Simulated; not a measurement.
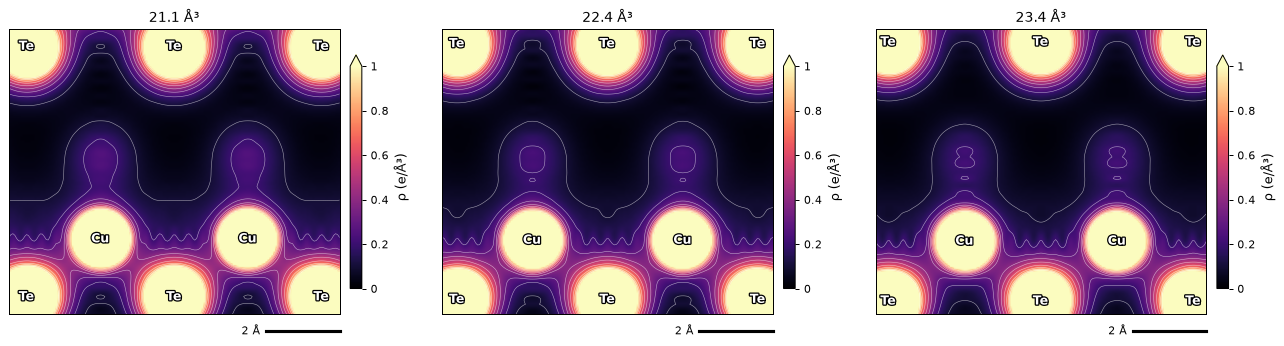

CuTe. The valence pseudo-density of cells scaled evenly to different volumes (given per atom above each panel), on the (100) plane of each (indices in the axes of the cell below), at one length scale and on one colour scale.

The calculation used Kohn-Sham DFT of a periodic cell, LDA, built-in PAW.

The largest cell:

```
Te Cu
1.0
     3.19652    0.00000    0.00000
     0.00000    4.14585    0.00000
     0.00000    0.00000    7.04754
Te Cu
2 2
Direct
  0.50000 0.50000 0.77870
  0.00000 0.00000 0.22130
  0.50000 0.00000 0.54730
  0.00000 0.50000 0.45270
```

| volume (Å³/atom) | Cu–Te contact in the plane (Å) | ρ at its midpoint (e/Å³) | pressure (GPa) | 
| --- | --- | --- | --- |
| 21.10 | 2.550 | 0.443 | −0.6 | 
| 22.45 | 2.603 | 0.408 | −5.0 | 
| 22.90 | 2.621 | ? | ? | 
| 23.35 | 2.638 | 0.387 | −7.2 | 

Estimate the missing row, and compare with the calculation.

Answer. Over the known rows ln ρ falls by 1.54 per Å of Cu–Te distance (a least-squares line), which gives 0.397 e/Å³ at 2.621 Å; the calculation gives 0.397 e/Å³. For the pressure, a straight line in volume between the neighbouring rows gives −6.1 GPa; the calculation gives −6.2.

Wall time of the runs with 4 atoms in the input: LDA single point (3 runs), 16 to 18 s each; LDA band structure, 42 s. They ran on 2 threads of Intel Xeon at 2.5 GHz (Skylake/Cascade Lake). Each time covers all that its run computed. The hosts were shared, and the program was a development build.
